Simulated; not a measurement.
# Run report: Al8Ni8H, geometry relaxation (part 2 of 3)

Al8Ni8H (slab, 17 atoms in the cell); DFT PBE+D3(BJ), scalar-relativistic, plane waves, PAW, no spin polarisation; cutoff 420 eV, 5×7×1 k-mesh, Gaussian smearing of 0.1 eV. The structure derives from an entry of the Crystallography Open Database. The input holds or restrains some coordinates.

Geometry of the input (Å; fractional positions):
```
5.7148  0.0000  0.0000
0.0000  4.0410  0.0000
0.0000  0.0000  25.0615
Al 0.0000  0.5000  0.3392
Al 0.5000  0.5000  0.3392
Ni 0.2500  0.0000  0.3392
Ni 0.7500  0.0000  0.3392
Al 0.0000  0.0000  0.4198
Al 0.5000  0.0000  0.4198
Ni 0.2500  0.5000  0.4198
Ni 0.7500  0.5000  0.4198
Al 0.0000  0.5000  0.5007
Al 0.5000  0.5000  0.5007
Ni 0.2500  0.0000  0.4994
Ni 0.7500  0.0000  0.4994
Al 0.0000  0.0000  0.5850
Al 0.5000  0.0000  0.5850
Ni 0.2500  0.5000  0.5778
Ni 0.7500  0.5000  0.5778
H  0.2500  0.1667  0.6089
```

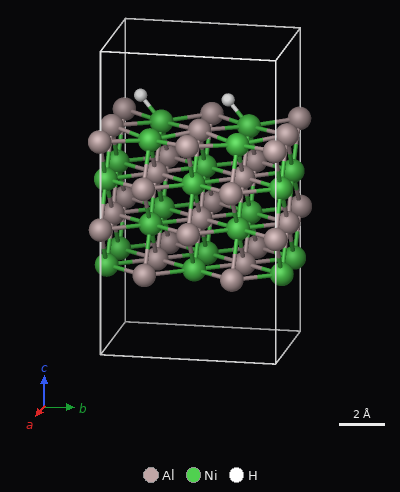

*The geometry at step 5 of the log (ball-and-stick view of the 1 × 2 repeat of the cell, with the vacuum cut short, seen slightly off an axis).*

### The program's output, continued
```
SCF iter   1: F=—  HF=-51044.946110 eV  |F-HF|=—  |Δ(HF+E_count)|=         —  Δρ=4.17e-3  dr2=7.30e-2  ethr=4.81e-4  p=0.046 e·Å  D=1.43e-2 V/Å  ΔV_dip=-0.36 eV  dr2_dipole=3.91e-4  V_vac-E_F(+/−)=4.57/4.93 eV  ⟨swp⟩=4.2  Hψ=2895  notcnv=0  defer=119
efield: sawtooth ramp at fractional position 0.9241 (handed on by an earlier solve), width 0.1000; the density the first Hamiltonian is built on has a dipole p = 0.046 e·Å; the dipole correction subtracts the counter field D = 1.43e-2 V/Å, which shifts the + side's vacuum level by -0.36 eV against the − side's; the planar-averaged density in the ramp window peaks in size at 5.0e-6 e/Å³
preconditioner: auto → LDOS  [metal: Δε(μ)=0.019 eV  Ē_g=6.011 eV  σ=0.100 eV  W_gap=0.11  n_scr=114 (ndim 8)  ℏωp=15.8 eV  f_vac=0.602  D(μ)=10.27/eV (n_scr^D=50)  β→1.0]
SCF iter   2: F=—  HF=-51044.931669 eV  |F-HF|=—  |Δ(HF+E_count)|=   1.44e-2  Δρ=1.48e-3  dr2=1.47e-2  ethr=4.32e-5  p=0.042 e·Å  D=1.30e-2 V/Å  ΔV_dip=-0.33 eV  dr2_dipole=3.95e-4  V_vac-E_F(+/−)=4.61/4.94 eV  ⟨swp⟩=2.8  Hψ=2719  notcnv=0  defer=121
SCF iter   3: F=—  HF=-51044.929333 eV  |F-HF|=—  |Δ(HF+E_count)|=   2.34e-3  Δρ=1.09e-3  dr2=5.26e-3  ethr=8.72e-6  p=0.041 e·Å  D=1.28e-2 V/Å  ΔV_dip=-0.32 eV  dr2_dipole=1.00e-4  V_vac-E_F(+/−)=4.61/4.93 eV  ⟨swp⟩=2.3  Hψ=2056  notcnv=0  defer=121
SCF iter   4: F=—  HF=-51044.928713 eV  |F-HF|=—  |Δ(HF+E_count)|=   6.20e-4  Δρ=2.92e-4  dr2=3.41e-4  ethr=3.11e-6  p=0.041 e·Å  D=1.28e-2 V/Å  ΔV_dip=-0.32 eV  dr2_dipole=5.87e-6  V_vac-E_F(+/−)=4.61/4.93 eV  ⟨swp⟩=2.1  Hψ=1727  notcnv=0  defer=121
SCF iter   5: F=—  HF=-51044.928738 eV  |F-HF|=—  |Δ(HF+E_count)|=   2.48e-5  Δρ=9.65e-5  dr2=4.76e-5  ethr=2.02e-7  p=0.041 e·Å  D=1.27e-2 V/Å  ΔV_dip=-0.32 eV  dr2_dipole=2.35e-7  V_vac-E_F(+/−)=4.61/4.93 eV  ⟨swp⟩=3.5  Hψ=2248  notcnv=0  defer=121
SCF iter   6: F=-51044.928748 eV  HF=-51044.928748 eV  |F-HF|=3.27e-7  |Δ(HF+E_count)|=   9.76e-6  Δρ=4.63e-5  dr2=9.80e-6  ethr=2.34e-8  p=0.041 e·Å  D=1.27e-2 V/Å  ΔV_dip=-0.32 eV  dr2_dipole=9.53e-8  V_vac-E_F(+/−)=4.61/4.93 eV  ⟨swp⟩=25.8  Hψ=14339  notcnv=0
SCF 3 converged in 6 iterations: F = -51044.928748 eV  dr2 = 9.80e-6
relax step   3: F+E_penalty+E_count = -51044.92874784 eV  Δ(F+E_penalty+E_count) = -1.181e-1 eV  max|allowed force component| = 4.064e-1 eV/Å  Δτ_max = 0.2000 Å  (6 SCF iters, dr2 threshold 3.95e-5 eV, accepted)
SCF iter   1: F=—  HF=-51044.975048 eV  |F-HF|=—  |Δ(HF+E_count)|=         —  Δρ=6.48e-3  dr2=2.20e-1  ethr=5.58e-4  p=0.041 e·Å  D=1.27e-2 V/Å  ΔV_dip=-0.32 eV  dr2_dipole=2.94e-2  V_vac-E_F(+/−)=4.61/4.93 eV  ⟨swp⟩=4.7  Hψ=3235  notcnv=0  defer=118
efield: sawtooth ramp at fractional position 0.9241 (handed on by an earlier solve), width 0.1000; the density the first Hamiltonian is built on has a dipole p = 0.041 e·Å; the dipole correction subtracts the counter field D = 1.27e-2 V/Å, which shifts the + side's vacuum level by -0.32 eV against the − side's; the planar-averaged density in the ramp window peaks in size at 8.0e-6 e/Å³
preconditioner: auto → LDOS  [metal: Δε(μ)=0.026 eV  Ē_g=6.008 eV  σ=0.100 eV  W_gap=0.14  n_scr=114 (ndim 8)  ℏωp=15.8 eV  f_vac=0.602  D(μ)=9.73/eV (n_scr^D=48)  β→1.0]
SCF iter   2: F=—  HF=-51044.960336 eV  |F-HF|=—  |Δ(HF+E_count)|=   1.47e-2  Δρ=2.95e-3  dr2=4.31e-2  ethr=1.30e-4  p=0.048 e·Å  D=1.49e-2 V/Å  ΔV_dip=-0.37 eV  dr2_dipole=7.24e-5  V_vac-E_F(+/−)=4.56/4.93 eV  ⟨swp⟩=2.2  Hψ=2142  notcnv=0  defer=122
SCF iter   3: F=—  HF=-51044.958383 eV  |F-HF|=—  |Δ(HF+E_count)|=   1.95e-3  Δρ=3.60e-3  dr2=5.35e-2  ethr=2.55e-5  p=0.045 e·Å  D=1.42e-2 V/Å  ΔV_dip=-0.36 eV  dr2_dipole=1.24e-3  V_vac-E_F(+/−)=4.58/4.93 eV  ⟨swp⟩=2.2  Hψ=2183  notcnv=0  defer=122
SCF iter   4: F=—  HF=-51044.952854 eV  |F-HF|=—  |Δ(HF+E_count)|=   5.53e-3  Δρ=4.47e-4  dr2=1.52e-3  ethr=2.55e-5  p=0.045 e·Å  D=1.41e-2 V/Å  ΔV_dip=-0.35 eV  dr2_dipole=8.99e-5  V_vac-E_F(+/−)=4.58/4.93 eV  ⟨swp⟩=2.0  Hψ=1654  notcnv=0  defer=122
SCF iter   5: F=—  HF=-51044.952980 eV  |F-HF|=—  |Δ(HF+E_count)|=   1.26e-4  Δρ=4.60e-4  dr2=9.15e-4  ethr=8.98e-7  p=0.046 e·Å  D=1.43e-2 V/Å  ΔV_dip=-0.36 eV  dr2_dipole=2.60e-5  V_vac-E_F(+/−)=4.57/4.93 eV  ⟨swp⟩=3.0  Hψ=2193  notcnv=0  defer=122
SCF iter   6: F=—  HF=-51044.953050 eV  |F-HF|=—  |Δ(HF+E_count)|=   7.01e-5  Δρ=1.11e-4  dr2=4.83e-5  ethr=5.42e-7  p=0.046 e·Å  D=1.43e-2 V/Å  ΔV_dip=-0.36 eV  dr2_dipole=1.64e-7  V_vac-E_F(+/−)=4.57/4.93 eV  ⟨swp⟩=2.1  Hψ=1421  notcnv=0  defer=122
SCF iter   7: F=-51044.953124 eV  HF=-51044.953107 eV  |F-HF|=1.74e-5  |Δ(HF+E_count)|=   5.68e-5  Δρ=4.32e-5  dr2=7.30e-6  ethr=2.55e-8  p=0.046 e·Å  D=1.43e-2 V/Å  ΔV_dip=-0.36 eV  dr2_dipole=2.13e-7  V_vac-E_F(+/−)=4.57/4.93 eV  ⟨swp⟩=26.6  Hψ=15036  notcnv=0
SCF 4 converged in 7 iterations: F = -51044.953124 eV  dr2 = 7.30e-6
relax step   4: F+E_penalty+E_count = -51044.95312444 eV  Δ(F+E_penalty+E_count) = -2.438e-2 eV  max|allowed force component| = 5.874e-1 eV/Å  Δτ_max = 0.2000 Å  (7 SCF iters, dr2 threshold 4.31e-5 eV, accepted)
SCF iter   1: F=—  HF=-51044.986863 eV  |F-HF|=—  |Δ(HF+E_count)|=         —  Δρ=4.55e-3  dr2=1.41e-1  ethr=3.60e-4  p=0.046 e·Å  D=1.43e-2 V/Å  ΔV_dip=-0.36 eV  dr2_dipole=1.56e-2  V_vac-E_F(+/−)=4.57/4.93 eV  ⟨swp⟩=4.7  Hψ=3537  notcnv=0  defer=118
efield: sawtooth ramp at fractional position 0.9241 (handed on by an earlier solve), width 0.1000; the density the first Hamiltonian is built on has a dipole p = 0.046 e·Å; the dipole correction subtracts the counter field D = 1.43e-2 V/Å, which shifts the + side's vacuum level by -0.36 eV against the − side's; the planar-averaged density in the ramp window peaks in size at 4.3e-6 e/Å³
preconditioner: auto → LDOS  [metal: Δε(μ)=0.012 eV  Ē_g=6.009 eV  σ=0.100 eV  W_gap=0.07  n_scr=114 (ndim 8)  ℏωp=15.8 eV  f_vac=0.601  D(μ)=9.79/eV (n_scr^D=48)  β→1.0]
SCF iter   2: F=—  HF=-51044.984899 eV  |F-HF|=—  |Δ(HF+E_count)|=   1.96e-3  Δρ=4.40e-3  dr2=9.88e-2  ethr=8.32e-5  p=0.032 e·Å  D=9.91e-3 V/Å  ΔV_dip=-0.25 eV  dr2_dipole=3.40e-4  V_vac-E_F(+/−)=4.68/4.93 eV  ⟨swp⟩=2.2  Hψ=2461  notcnv=0  defer=124
SCF iter   3: F=—  HF=-51044.966372 eV  |F-HF|=—  |Δ(HF+E_count)|=   1.85e-2  Δρ=2.55e-3  dr2=2.61e-2  ethr=5.85e-5  p=0.036 e·Å  D=1.13e-2 V/Å  ΔV_dip=-0.28 eV  dr2_dipole=8.72e-4  V_vac-E_F(+/−)=4.65/4.93 eV  ⟨swp⟩=2.2  Hψ=2128  notcnv=0  defer=124
SCF iter   4: F=—  HF=-51044.964178 eV  |F-HF|=—  |Δ(HF+E_count)|=   2.19e-3  Δρ=4.77e-4  dr2=1.51e-3  ethr=1.54e-5  p=0.036 e·Å  D=1.12e-2 V/Å  ΔV_dip=-0.28 eV  dr2_dipole=1.94e-4  V_vac-E_F(+/−)=4.65/4.93 eV  ⟨swp⟩=2.0  Hψ=1627  notcnv=0  defer=124
SCF iter   5: F=—  HF=-51044.964161 eV  |F-HF|=—  |Δ(HF+E_count)|=   1.69e-5  Δρ=1.66e-4  dr2=1.40e-4  ethr=8.93e-7  p=0.035 e·Å  D=1.09e-2 V/Å  ΔV_dip=-0.27 eV  dr2_dipole=3.69e-6  V_vac-E_F(+/−)=4.65/4.93 eV  ⟨swp⟩=2.0  Hψ=1938  notcnv=0  defer=123
SCF iter   6: F=-51044.964226 eV  HF=-51044.964202 eV  |F-HF|=2.42e-5  |Δ(HF+E_count)|=   4.16e-5  Δρ=6.86e-5  dr2=2.46e-5  ethr=5.33e-8  p=0.035 e·Å  D=1.09e-2 V/Å  ΔV_dip=-0.27 eV  dr2_dipole=3.24e-7  V_vac-E_F(+/−)=4.65/4.93 eV  ⟨swp⟩=22.9  Hψ=14551  notcnv=0
SCF 5 converged in 6 iterations: F = -51044.964226 eV  dr2 = 2.46e-5
relax step   5: F+E_penalty+E_count = -51044.96422642 eV  Δ(F+E_penalty+E_count) = -1.110e-2 eV  max|allowed force component| = 4.823e-1 eV/Å  Δτ_max = 0.1214 Å  (6 SCF iters, dr2 threshold 9.01e-5 eV, accepted)
SCF iter   1: F=—  HF=-51044.981654 eV  |F-HF|=—  |Δ(HF+E_count)|=         —  Δρ=2.41e-3  dr2=2.85e-2  ethr=2.59e-4  p=0.035 e·Å  D=1.09e-2 V/Å  ΔV_dip=-0.27 eV  dr2_dipole=2.99e-3  V_vac-E_F(+/−)=4.66/4.93 eV  ⟨swp⟩=3.7  Hψ=2364  notcnv=0  defer=117
efield: sawtooth ramp at fractional position 0.9241 (handed on by an earlier solve), width 0.1000; the density the first Hamiltonian is built on has a dipole p = 0.035 e·Å; the dipole correction subtracts the counter field D = 1.09e-2 V/Å, which shifts the + side's vacuum level by -0.27 eV against the − side's; the planar-averaged density in the ramp window peaks in size at 5.6e-6 e/Å³
preconditioner: auto → LDOS  [metal: Δε(μ)=0.012 eV  Ē_g=6.021 eV  σ=0.100 eV  W_gap=0.07  n_scr=114 (ndim 8)  ℏωp=15.8 eV  f_vac=0.602  D(μ)=9.91/eV (n_scr^D=50)  β→1.0]
SCF iter   2: F=—  HF=-51044.979456 eV  |F-HF|=—  |Δ(HF+E_count)|=   2.20e-3  Δρ=1.42e-3  dr2=1.35e-2  ethr=1.69e-5  p=0.041 e·Å  D=1.29e-2 V/Å  ΔV_dip=-0.32 eV  dr2_dipole=7.63e-4  V_vac-E_F(+/−)=4.61/4.93 eV  ⟨swp⟩=3.0  Hψ=2921  notcnv=0  defer=122
SCF iter   3: F=—  HF=-51044.976410 eV  |F-HF|=—  |Δ(HF+E_count)|=   3.05e-3  Δρ=8.59e-4  dr2=2.83e-3  ethr=7.97e-6  p=0.039 e·Å  D=1.22e-2 V/Å  ΔV_dip=-0.31 eV  dr2_dipole=3.61e-5  V_vac-E_F(+/−)=4.62/4.93 eV  ⟨swp⟩=2.0  Hψ=2020  notcnv=0  defer=122
SCF iter   4: F=—  HF=-51044.976103 eV  |F-HF|=—  |Δ(HF+E_count)|=   3.07e-4  Δρ=1.38e-4  dr2=9.46e-5  ethr=1.67e-6  p=0.039 e·Å  D=1.23e-2 V/Å  ΔV_dip=-0.31 eV  dr2_dipole=9.89e-6  V_vac-E_F(+/−)=4.62/4.93 eV  ⟨swp⟩=2.1  Hψ=1700  notcnv=0  defer=122
SCF iter   5: F=-51044.976124 eV  HF=-51044.976130 eV  |F-HF|=5.76e-6  |Δ(HF+E_count)|=   2.70e-5  Δρ=8.83e-5  dr2=2.99e-5  ethr=5.60e-8  p=0.039 e·Å  D=1.22e-2 V/Å  ΔV_dip=-0.31 eV  dr2_dipole=7.71e-8  V_vac-E_F(+/−)=4.62/4.93 eV  ⟨swp⟩=25.2  Hψ=15346  notcnv=0
SCF 6 converged in 5 iterations: F = -51044.976124 eV  dr2 = 2.99e-5
relax step   6: F+E_penalty+E_count = -51044.97612431 eV  Δ(F+E_penalty+E_count) = -1.190e-2 eV  max|allowed force component| = 2.411e-2 eV/Å  Δτ_max = 0.0537 Å  (5 SCF iters, dr2 threshold 1.00e-4 eV, accepted)
iter 1 solved again at ethr=1.77e-8 eV; its pass at ethr=3.10e-3 eV (dr2=3.00e-5 eV) is discarded
SCF iter   1: F=—  HF=-51044.975804 eV  |F-HF|=—  |Δ(HF+E_count)|=         —  Δρ=8.82e-5  dr2=3.00e-5  ethr=1.77e-8  p=0.039 e·Å  D=1.22e-2 V/Å  ΔV_dip=-0.31 eV  dr2_dipole=1.10e-7  V_vac-E_F(+/−)=4.62/4.93 eV  ⟨swp⟩=1.0  Hψ=2928  notcnv=0
efield: sawtooth ramp at fractional position 0.9241 (handed on by an earlier solve), width 0.1000; the density the first Hamiltonian is built on has a dipole p = 0.039 e·Å; the dipole correction subtracts the counter field D = 1.22e-2 V/Å, which shifts the + side's vacuum level by -0.31 eV against the − side's; the planar-averaged density in the ramp window peaks in size at 5.7e-6 e/Å³
preconditioner: auto → LDOS  [metal: Δε(μ)=0.011 eV  Ē_g=6.016 eV  σ=0.100 eV  W_gap=0.06  n_scr=114 (ndim 8)  ℏωp=15.8 eV  f_vac=0.602  D(μ)=9.91/eV (n_scr^D=50)  β→1.0]
SCF iter   2: F=—  HF=-51044.976158 eV  |F-HF|=—  |Δ(HF+E_count)|=   3.54e-4  Δρ=1.73e-4  dr2=1.06e-4  ethr=1.77e-8  p=0.039 e·Å  D=1.22e-2 V/Å  ΔV_dip=-0.31 eV  dr2_dipole=5.10e-8  V_vac-E_F(+/−)=4.62/4.93 eV  ⟨swp⟩=2.0  Hψ=2070  notcnv=0
SCF iter   3: F=—  HF=-51044.976148 eV  |F-HF|=—  |Δ(HF+E_count)|=   9.62e-6  Δρ=1.97e-5  dr2=1.49e-6  ethr=1.77e-8  p=0.039 e·Å  D=1.22e-2 V/Å  ΔV_dip=-0.31 eV  dr2_dipole=1.88e-9  V_vac-E_F(+/−)=4.62/4.93 eV  ⟨swp⟩=2.0  Hψ=2068  notcnv=0
SCF iter   4: F=—  HF=-51044.976149 eV  |F-HF|=—  |Δ(HF+E_count)|=   5.38e-7  Δρ=9.61e-6  dr2=4.77e-7  ethr=8.79e-10  p=0.039 e·Å  D=1.22e-2 V/Å  ΔV_dip=-0.31 eV  dr2_dipole=6.98e-9  V_vac-E_F(+/−)=4.62/4.93 eV  ⟨swp⟩=2.9  Hψ=2153  notcnv=0
iter 5 did not close the SCF: its close was put off until two iterations running show no level that it waits for move by more than its bar (scf_convergence_deferred on its scf_iter line)
SCF iter   5: F=-51044.976149 eV  HF=-51044.976149 eV  |F-HF|=1.39e-7  |Δ(HF+E_count)|=   2.34e-7  Δρ=2.86e-6  dr2=5.08e-8  ethr=5.92e-11  p=0.039 e·Å  D=1.22e-2 V/Å  ΔV_dip=-0.31 eV  dr2_dipole=4.11e-10  V_vac-E_F(+/−)=4.62/4.93 eV  ⟨swp⟩=15.8  Hψ=10701  notcnv=0
iter 6 did not close the SCF: its close was put off until two iterations running show no level that it waits for move by more than its bar (scf_convergence_deferred on its scf_iter line)
SCF iter   6: F=-51044.976149 eV  HF=-51044.976149 eV  |F-HF|=8.43e-8  |Δ(HF+E_count)|=   8.70e-8  Δρ=1.77e-6  dr2=1.36e-8  ethr=3.00e-11  p=0.039 e·Å  D=1.22e-2 V/Å  ΔV_dip=-0.31 eV  dr2_dipole=1.06e-10  V_vac-E_F(+/−)=4.62/4.93 eV  ⟨swp⟩=11.0  Hψ=9298  notcnv=0
SCF iter   7: F=-51044.976149 eV  HF=-51044.976149 eV  |F-HF|=3.65e-8  |Δ(HF+E_count)|=   5.90e-8  Δρ=4.72e-7  dr2=1.10e-9  ethr=8.05e-12  p=0.039 e·Å  D=1.22e-2 V/Å  ΔV_dip=-0.31 eV  dr2_dipole=4.16e-11  V_vac-E_F(+/−)=4.62/4.93 eV  ⟨swp⟩=10.3  Hψ=8835  notcnv=0
SCF 7 converged in 7 iterations: F = -51044.976149 eV  dr2 = 1.10e-9
relax step   7: F+E_penalty+E_count = -51044.97614940 eV  Δ(F+E_penalty+E_count) = -2.510e-5 eV  max|allowed force component| = 2.391e-2 eV/Å  Δτ_max = 0.0000 Å  (7 SCF iters, accepted)
WARN: The input density's exchange-correlation potential varies sharply where the density is thin. Do not read a vacuum level from v_tot or v_xc, or from such a field of the output density. On a cell that repeats whose density bears no net charge and no dipole along the vacuum's axis use v_es (v_loc + v_h of the components); under efield.dipole_correction with no amplitude use v_es + v_field, which holds any external_charges[].barrier, or the levels of the report's work_function block, which leave it out; under a non-zero efield.amplitude the vacuum is tilted and has no level; on a cell that repeats and bears such a dipole with no correction it is tilted too, and efield.dipole_correction with no amplitude gives each side of its ramp a level where efield: is served; in a cell that repeats whose density bears a net charge (total_charge, or a fill off its count) it is curved and has none; of a slab under crystal.periodic whose density bears no net charge use v_es, which has a level on each side, short of where the two are joined; of another it falls or rises all the way out and has none; of a slab beside external_charges read slab_vacuum_level instead, which it has where they leave it neutral. The grid or the basis barely resolves most such structure, and the values can differ between equally converged runs; as a rule a tighter scf.convergence.dr2_threshold does not remove it. Where the density itself ripples (under the LDA too) a higher basis.ecutwfc lessens it. The files hold the spikes' plane waves up to the density's cutoff. Files: v_tot and the like, and their columns of v_z.tsv (output.write_potential); v_xc and the like, and their columns of v_comp_z.tsv (output.write_potential_components); where files of the output density stand in their place, no point of their own thin density is over the threshold below, and this is of outcome.potential() and, of a run that writes arrays (npy), the arrays of these names. Measured: with its Gaussian average of σ = 0.25 Å subtracted twice, the exchange-correlation potential is over 0.1 eV at 9 of the grid points where the equally averaged density (valence and model cores) is under 1e-3 e/Å³, and 0.107 eV at the most among them, at an averaged density of 5.4e-8 e/Å³. See output.write_potential in the manual, Limitations
SCF converged after 7 iterations
Free energy (F): -51044.976149 eV
Harris-Foulkes:  -51044.976149 eV  (|F-HF|=3.65e-8)
Internal energy: -51044.926622 eV  (E = F + TS)
E sigma→0 (E₀):  -51044.951386 eV
Entropy (-TS):   -0.049527 eV (-2.913 meV/atom)
Fermi energy:    1.477881 eV
Dipole field:    D = 0.012194 V/Å  (p = 0.039003 e·Å, saw-weighted, corrected)
Work function:   Φ+ = 4.6237 eV   Φ− = 4.9293 eV
Levels:          The Fermi level and band energies are counted from a zero that moves with the ramp; work functions are not
--- Per-component energies (eV) ---
  E_band       = -4763.319763
  E_kinetic    = 2489.325905
  E_local      = -254248.413819  (includes V_loc(G=0)·N_el)
  E_nonlocal   = 5184.040154
  E_hartree    = 123608.284288
  E_xc         = -1011.360931
  E_vxc        = -1125.871782  (∫ρ·V_xc dr)
  E_paw        = -16802.563981  (= ΣΔE_a)
  E_vpaw       = -4279.664122  (= ΣTr[D̂ρ^β])
  E_aug_tail   = 0.002443  (compensation charges beyond the density's cutoff)
  E_efield     = 0.000238  (sawtooth field / dipole correction)
  E_vefield    = 0.694577  (∫n·V_field dr)
  E_ewald      = 89741.129009
  E_disp       = -5.369928  (pairwise vdW)
  E_smearing   = -0.049527  (= −TS)
  E_closure    = 0.000000  (closes the sum)
  Σ components = -51044.976149   (vs F -51044.976149, Δ=0.00e0)
--- Forces (eV/Å), atoms counted from 1 ---
  atom   1  Al     0.02766564    -0.01351801    -0.60879016
  atom   2  Al    -0.02766564    -0.01351801    -0.60879016
  atom   3  Ni     0.00000000     0.03454826     0.51871966
  atom   4  Ni     0.00000000    -0.01168029     0.53713952
  atom   5  Al     0.05752390    -0.04201477    -0.32017196
  atom   6  Al    -0.05752390    -0.04201477    -0.32017196
  atom   7  Ni     0.00000000     0.04766601     0.37130578
  atom   8  Ni     0.00000000     0.03524797     0.41471827
  atom   9  Al    -0.00271863    -0.00690763    -0.00068896
  atom  10  Al     0.00271863    -0.00690763    -0.00068896
  atom  11  Ni     0.00000000     0.01776738     0.01891182
  atom  12  Ni     0.00000000     0.00913663     0.00545906
  atom  13  Al    -0.00498840     0.00902257     0.00321087
  atom  14  Al     0.00498840     0.00902257     0.00321087
  atom  15  Ni     0.00000000    -0.01560544     0.01953127
  atom  16  Ni     0.00000000    -0.01113389    -0.00898780
  atom  17  H      0.00000000     0.00088961    -0.02391318
  max |Σ_I F_I| component: 3.97e-6 eV/Å
--- Band table (eV; the first three rows and the last of 12) ---
```

The PBE+D3(BJ) relaxation behind this (17 atoms in its input) needed 7.9 min on 2 threads of Arm Neoverse V1, with a peak memory of 1.3 GiB. Launch command: `dft run input.yaml --threads 2 --pin off --max-ram 5120MiB --backend cpu --events-out ev --progress --plain --runs-dir out`. The host was shared with other jobs. The program was a development build.
